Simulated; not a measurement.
# Run report: Si16PO31, single-point calculation (part 2 of 2)

Si16PO31 (defect cell, 48 atoms in the cell); DFT PBE, scalar-relativistic, plane waves, PAW, spin-polarised; cutoff 420 eV, 2×2×2 k-mesh, Gaussian smearing of 0.05 eV, collinear spins. The structure derives from an entry of the Crystallography Open Database.

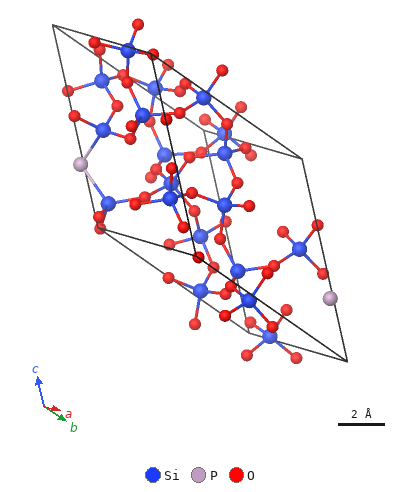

The structure (ball-and-stick view of the cell of the calculation, seen slightly off an axis; bonded neighbours outside the cell are drawn too).

### The program's output, continued
```
--- Forces (eV/Å), atoms counted from 1 ---
  atom   1  Si    -0.00716377     0.00123769     0.00849628
  atom   2  Si    -0.00681648     0.00817459     0.01778836
  atom   3  Si    -0.00931829     0.00984768     0.00099530
  atom   4  Si     0.00430037     0.00078048     0.01284043
  atom   5  Si     0.00054390    -0.01158262    -0.00995704
  atom   6  Si     0.01251557    -0.00260349    -0.00795066
  atom   7  Si    -0.01884614    -0.01438743    -0.02265880
  atom   8  Si    -0.00174062     0.00344470     0.00440318
  atom   9  Si     0.01028166     0.04114544     0.01336535
  atom  10  Si    -0.00360623    -0.00013732    -0.01290337
  atom  11  Si    -0.00340615     0.00471526     0.00073798
  atom  12  Si    -0.00474382    -0.01133578     0.01365378
  atom  13  Si     0.00343640     0.03011678    -0.00629940
  atom  14  Si    -0.00494538    -0.01451234    -0.00052789
  atom  15  Si     0.00003826    -0.00767726     0.00599746
  atom  16  Si     0.00451773    -0.00287766    -0.00387742
  atom  17  P     -0.00456031    -0.01878415    -0.02389004
  atom  18  O     -0.00992384    -0.01148288     0.00442673
  atom  19  O      0.00892289    -0.01283022     0.00015345
  atom  20  O     -0.01024691     0.00879378     0.00561072
  atom  21  O     -0.00414981    -0.00210055     0.00086002
  atom  22  O      0.01736664     0.00838032     0.00388871
  atom  23  O      0.00461223    -0.00350560     0.00256301
  atom  24  O      0.00307253     0.00345675     0.01186881
  atom  25  O     -0.00102720     0.00517377    -0.01011702
  atom  26  O      0.00971991    -0.00424085     0.00303089
  atom  27  O      0.00444088    -0.00680371    -0.00534458
  atom  28  O      0.00394142     0.00453295     0.00313347
  atom  29  O      0.00060251    -0.00280156     0.00286052
  atom  30  O      0.00593537     0.00665428     0.00979638
  atom  31  O     -0.00706577     0.00366511    -0.00468324
  atom  32  O      0.00391171     0.00595304    -0.00965253
  atom  33  O     -0.00601594    -0.00555903    -0.00400306
  atom  34  O     -0.01611071     0.00713460    -0.00984249
  atom  35  O      0.00965519    -0.00486247     0.00097219
  atom  36  O     -0.00484716    -0.00765229     0.00229814
  atom  37  O      0.00519121    -0.00157600    -0.00206179
  atom  38  O     -0.00133528     0.00251340     0.00302531
  atom  39  O      0.00810264     0.01311706     0.01457773
  atom  40  O      0.00273647    -0.00339389    -0.00228471
  atom  41  O     -0.00927706     0.00212349     0.00108443
  atom  42  O     -0.00496530     0.00428800    -0.00158131
  atom  43  O      0.00535093    -0.00390033    -0.00494526
  atom  44  O     -0.00040349    -0.00499266    -0.00343072
  atom  45  O      0.00175669    -0.00961830    -0.01424105
  atom  46  O      0.00633080     0.00002517     0.01382818
  atom  47  O      0.00518555    -0.00224876     0.00016832
  atom  48  O     -0.00195766    -0.00380784    -0.00217369
  max |Σ_I F_I| component: 3.85e-6 eV/Å
--- Band table (eV; the first three rows and the last of 16) ---
  k-point 0 ↑: bands = ["-16.9949", "-16.5383", "-16.5335", "-16.5014", "-16.4042", "-16.0732", "-16.0630", "-16.0349", "-16.0248", "-15.9827", "-15.8338", "-15.5610", "-15.5441", "-15.5405", "-15.3509", "-14.9693", "-14.9605", "-14.9358", "-14.9301", "-14.9253", "-14.9168", "-14.9075", "-14.9035", "-14.8934", "-14.8868", "-14.8825", "-14.8778", "-14.8646", "-14.8537", "-14.8400", "-14.7927", "-6.6841", "-6.3631", "-5.8158", "-5.7501", "-5.6483", "-5.4975", "-4.9036", "-4.8805", "-4.7577", "-4.6642", "-4.5011", "-4.3412", "-3.6325", "-3.5928", "-3.4971", "-3.4422", "-3.1966", "-3.1259", "-3.0996", "-2.8927", "-2.8479", "-2.8295", "-2.7460", "-2.7023", "-2.6854", "-2.6502", "-2.5882", "-2.5202", "-2.4016", "-2.3568", "-2.2550", "-2.1126", "-1.0682", "-0.8529", "-0.8387", "-0.8061", "-0.7867", "-0.7743", "-0.7163", "-0.6251", "-0.5514", "-0.4911", "-0.4803", "-0.4273", "-0.1000", "-0.0907", "-0.0409", "-0.0206", "0.0073", "0.0293", "0.1311", "0.1594", "0.2178", "0.2393", "0.2931", "0.3066", "0.3749", "0.4142", "0.4810", "0.5316", "0.6357", "0.6584", "0.7100", "0.7555", "0.8442", "0.8746", "0.9287", "0.9329", "0.9750", "1.0548", "1.1030", "1.1126", "1.1135", "1.1525", "1.1912", "1.2230", "1.2641", "1.2748", "1.4316", "1.4569", "1.4786", "1.5593", "1.5842", "1.7359", "1.7589", "1.8393", "1.8845", "1.9346", "1.9632", "2.0887", "2.1000", "2.1923", "2.2285", "2.3824", "2.8424", "3.2652", "4.0335", "8.2146", "9.3639", "9.9512", "10.3025", "10.5249", "10.5727", "10.6712", "10.8013", "10.9346", "11.0824", "11.1296", "11.1578", "11.2844", "11.4902", "11.6178", "11.6784", "11.7098", "11.7764"]
  k-point 1 ↑: bands = ["-16.7577", "-16.7084", "-16.5515", "-16.5377", "-16.5293", "-16.3673", "-16.0628", "-16.0329", "-16.0080", "-15.8624", "-15.5141", "-15.5039", "-15.4791", "-15.3989", "-15.2362", "-15.2053", "-14.9657", "-14.9524", "-14.9462", "-14.9453", "-14.9318", "-14.9243", "-14.9212", "-14.9126", "-14.8977", "-14.8914", "-14.8877", "-14.8851", "-14.8714", "-14.8410", "-14.8079", "-6.4698", "-6.1201", "-6.0786", "-5.7509", "-5.6910", "-5.5068", "-5.4389", "-4.7421", "-4.6681", "-4.5383", "-4.4428", "-3.8263", "-3.8011", "-3.7504", "-3.7260", "-3.5622", "-3.5048", "-2.9241", "-2.9008", "-2.8115", "-2.7888", "-2.7762", "-2.7204", "-2.7022", "-2.6664", "-2.6021", "-2.5732", "-2.5411", "-2.4993", "-2.4562", "-2.4450", "-2.2536", "-1.2212", "-0.8591", "-0.7865", "-0.7535", "-0.7160", "-0.6978", "-0.6358", "-0.6284", "-0.5587", "-0.5243", "-0.3853", "-0.2580", "-0.2217", "-0.1878", "-0.1023", "0.0385", "0.0643", "0.1097", "0.1397", "0.1490", "0.1675", "0.2210", "0.3242", "0.3469", "0.5158", "0.5690", "0.6324", "0.6611", "0.7074", "0.7374", "0.7595", "0.7981", "0.8126", "0.8426", "0.8850", "0.9007", "0.9319", "0.9426", "0.9906", "1.0912", "1.1084", "1.1198", "1.2158", "1.2257", "1.3036", "1.4557", "1.4694", "1.5297", "1.5365", "1.5529", "1.5987", "1.6145", "1.6676", "1.7465", "1.7769", "1.8822", "1.9801", "2.0530", "2.0840", "2.1565", "2.1821", "2.1904", "2.6956", "3.2886", "4.0126", "9.3570", "9.4752", "9.5039", "9.9150", "9.9952", "10.3372", "10.4824", "10.5903", "10.8004", "10.8478", "11.0705", "11.1216", "11.4039", "11.5736", "11.6320", "11.7614", "11.8450", "11.8945"]
  k-point 2 ↑: bands = ["-16.8317", "-16.7656", "-16.4151", "-16.4044", "-16.3968", "-16.3824", "-16.3421", "-16.1856", "-15.6967", "-15.6876", "-15.6822", "-15.6483", "-15.6328", "-15.3864", "-15.1728", "-15.1600", "-14.9688", "-14.9546", "-14.9454", "-14.9356", "-14.9286", "-14.9186", "-14.9146", "-14.9061", "-14.8987", "-14.8942", "-14.8893", "-14.8725", "-14.8672", "-14.8458", "-14.8031", "-6.4705", "-6.2598", "-6.1602", "-5.5435", "-5.4687", "-5.4425", "-5.3994", "-5.1338", "-5.0136", "-4.1221", "-4.1031", "-4.0035", "-3.9815", "-3.8801", "-3.7599", "-3.3653", "-3.3505", "-3.0264", "-2.9992", "-2.9335", "-2.8851", "-2.7900", "-2.6813", "-2.6347", "-2.6173", "-2.5821", "-2.5190", "-2.4911", "-2.4734", "-2.4651", "-2.4376", "-2.2485", "-1.1258", "-0.8393", "-0.8224", "-0.7839", "-0.7607", "-0.7110", "-0.5892", "-0.5032", "-0.4425", "-0.3895", "-0.3757", "-0.3406", "-0.3066", "-0.2468", "-0.1266", "-0.0392", "-0.0219", "0.0638", "0.0676", "0.1751", "0.2277", "0.2596", "0.3471", "0.4136", "0.4409", "0.4806", "0.5535", "0.6004", "0.6153", "0.6798", "0.7528", "0.7807", "0.8206", "0.8442", "0.8584", "0.8729", "0.9115", "0.9338", "1.0143", "1.0331", "1.1500", "1.1901", "1.2460", "1.3013", "1.3332", "1.4014", "1.4307", "1.5334", "1.5748", "1.6180", "1.6321", "1.6685", "1.7026", "1.7586", "1.8021", "1.9057", "1.9361", "2.0314", "2.0562", "2.1024", "2.1810", "2.2729", "2.7883", "3.2932", "4.0166", "9.1845", "9.2139", "9.4213", "9.8465", "10.3485", "10.5502", "10.6870", "10.8591", "10.8804", "11.0328", "11.1375", "11.2130", "11.2448", "11.4425", "11.5022", "11.5593", "11.6487", "11.7847"]
  k-point 7 ↓: bands = ["-16.7425", "-16.7075", "-16.5478", "-16.5443", "-16.5215", "-16.3758", "-16.0474", "-16.0309", "-15.9908", "-15.8469", "-15.5093", "-15.5037", "-15.4888", "-15.3902", "-15.2401", "-15.1926", "-14.9683", "-14.9531", "-14.9490", "-14.9425", "-14.9300", "-14.9171", "-14.9154", "-14.9006", "-14.8955", "-14.8826", "-14.8774", "-14.8664", "-14.8541", "-14.8214", "-14.8158", "-6.3071", "-6.0128", "-5.9442", "-5.7903", "-5.7401", "-5.4144", "-5.3129", "-4.8253", "-4.8020", "-4.5698", "-4.4173", "-3.7206", "-3.7068", "-3.6427", "-3.6138", "-3.4652", "-3.3718", "-3.0007", "-2.9782", "-2.9210", "-2.8874", "-2.8735", "-2.7847", "-2.7264", "-2.6542", "-2.6286", "-2.5883", "-2.5037", "-2.4005", "-2.3949", "-2.3440", "-2.2329", "-1.1525", "-0.7104", "-0.6828", "-0.6591", "-0.6411", "-0.6288", "-0.5943", "-0.4887", "-0.4425", "-0.3846", "-0.3471", "-0.2863", "-0.2805", "-0.2705", "-0.1446", "-0.0958", "0.0181", "0.1422", "0.1744", "0.1765", "0.2120", "0.2722", "0.3004", "0.3708", "0.3771", "0.4002", "0.4292", "0.4365", "0.4794", "0.5814", "0.6585", "0.7519", "0.8213", "0.8299", "0.8684", "0.9480", "0.9832", "1.0404", "1.0626", "1.0940", "1.1677", "1.1995", "1.3135", "1.3641", "1.4301", "1.4942", "1.5571", "1.6158", "1.6477", "1.6814", "1.6938", "1.7261", "1.7596", "1.8730", "1.8946", "1.8969", "1.9261", "1.9452", "1.9644", "2.0014", "2.0483", "2.0847", "2.8682", "3.5161", "5.4251", "9.3057", "9.6484", "9.6855", "9.9669", "10.3067", "10.3822", "10.4133", "10.5601", "10.8859", "11.1059", "11.4064", "11.4635", "11.4932", "11.5863", "11.6335", "11.7237", "11.7504", "11.8372"]
--- Löwdin populations: 48 sites ---
  site symbol       q [e]    m [muB]
     0     Si      2.2149    -0.0003
     1     Si      2.2210    -0.0006
     2     Si      2.2163    -0.0005
     3     Si      2.2191    -0.0001
     4     Si      2.2149    -0.0002
     5     Si      2.2193     0.0002
     6     Si      2.2098    -0.0005
     7     Si      2.2214    -0.0006
     8     Si      2.5287     0.0136
     9     Si      2.2095    -0.0002
    10     Si      2.2260    -0.0003
    11     Si      2.2110     0.0000
    12     Si      2.2351    -0.0008
    13     Si      2.2174     0.0001
    14     Si      2.5380     0.0035
    15     Si      2.2105     0.0000
    16      P      5.1291     0.8580
    17      O      6.7836     0.0000
    18      O      6.7798    -0.0000
    19      O      6.7826     0.0000
    20      O      6.7825     0.0001
    21      O      6.7723     0.0221
    22      O      6.7818     0.0001
    23      O      6.7832     0.0001
    24      O      6.7798     0.0001
    25      O      6.7849     0.0008
    26      O      6.7849     0.0000
    27      O      6.7795     0.0004
    28      O      6.7837     0.0002
    29      O      6.7749     0.0119
    30      O      6.7871     0.0025
    31      O      6.7800     0.0004
    32      O      6.7823     0.0094
    33      O      6.7859     0.0002
    34      O      6.7838     0.0014
    35      O      6.7794     0.0198
    36      O      6.7835     0.0042
    37      O      6.7837     0.0015
    38      O      6.7726     0.0200
    39      O      6.7828     0.0003
    40      O      6.7749     0.0064
    41      O      6.7819     0.0001
    42      O      6.7673     0.0018
    43      O      6.7836     0.0000
    44      O      6.7731     0.0114
    45      O      6.7872     0.0001
    46      O      6.7786     0.0007
    47      O      6.7807     0.0004
  spilling = 0.013945 (of n_electrons = 255.000000)
--- Band densities, each state counted as filled ---
  window                                       electrons  max residual (eV)  cut levels
  e_range: [-1.3, -0.69]             1.000000 + 1.000000             2.3e-6           0
  e_range: [0.69, 1.3]               0.000000 + 1.000000             1.3e-4           0
  e_range: [0.67, 0.76]              0.000000 + 1.000000             1.3e-4           0
  e_range: [-0.76, -0.67]            1.000000 + 0.000000             2.3e-6           0
  e_range: [-1.51, -1.17]            1.000000 + 1.000000             2.2e-6           0
  e_range: [-2.11, -1.72]            1.000000 + 1.000000             3.1e-6           0
```

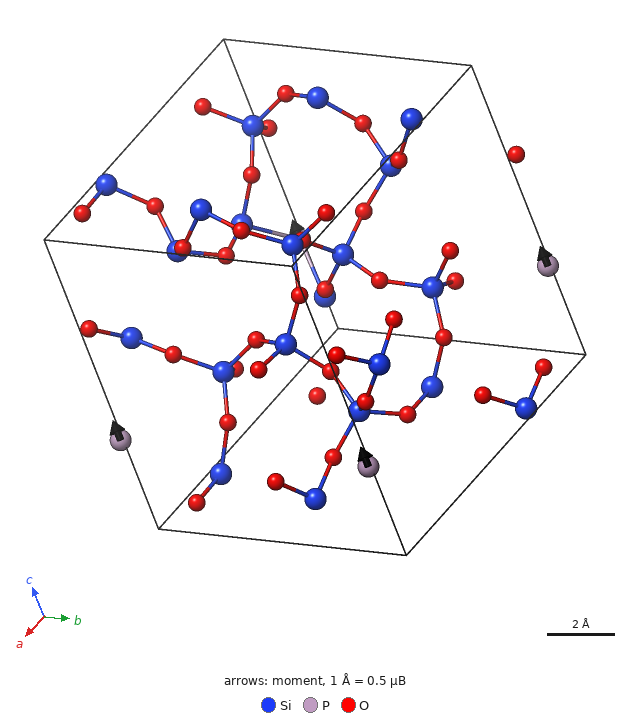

Magnetic moments of the sites as black arrows (ball-and-stick view of the cell of the calculation, seen at an oblique angle); small moments hardly show. The run is collinear, so the axis drawn is arbitrary. Site moments: P17 (0.33 μB). They are counted near the atoms and needn't add up to the moment of the cell. Atoms are counted from 1 in the order of the input.

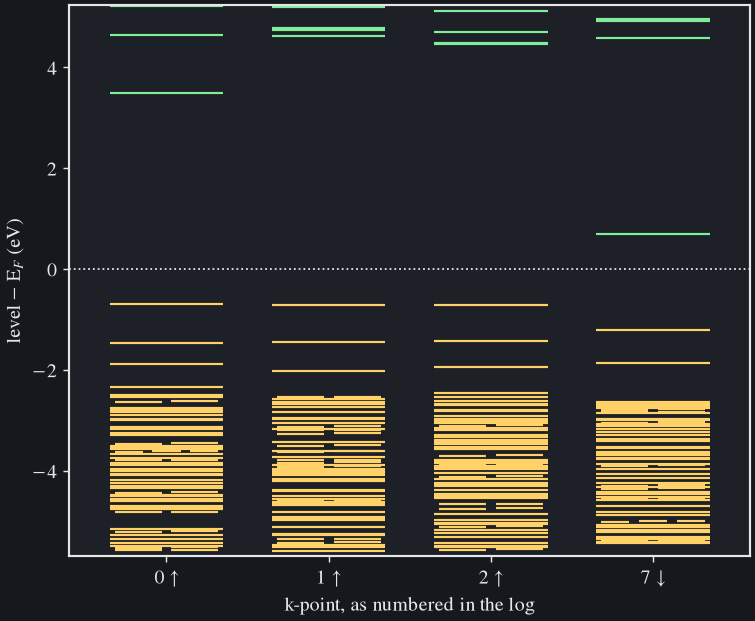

Kohn–Sham levels near the Fermi level (dotted) at the few k-points that the log prints; levels within 0.02 eV of each other stand side by side. Among these points the highest filled and lowest empty levels are 1.39 eV apart, which is the gap on the mesh.

Cost: the run behind this (48 atoms in its input, 3 SCF iterations) took 38 s on 4 threads of Arm Neoverse V2, with a peak memory of 2.8 GiB. Command: `dft run input.yaml --threads 4 --pin off --max-ram 10240MiB --backend cpu --events-out ev --progress --plain --runs-dir out`. The host was shared with other jobs. The program was a development build.
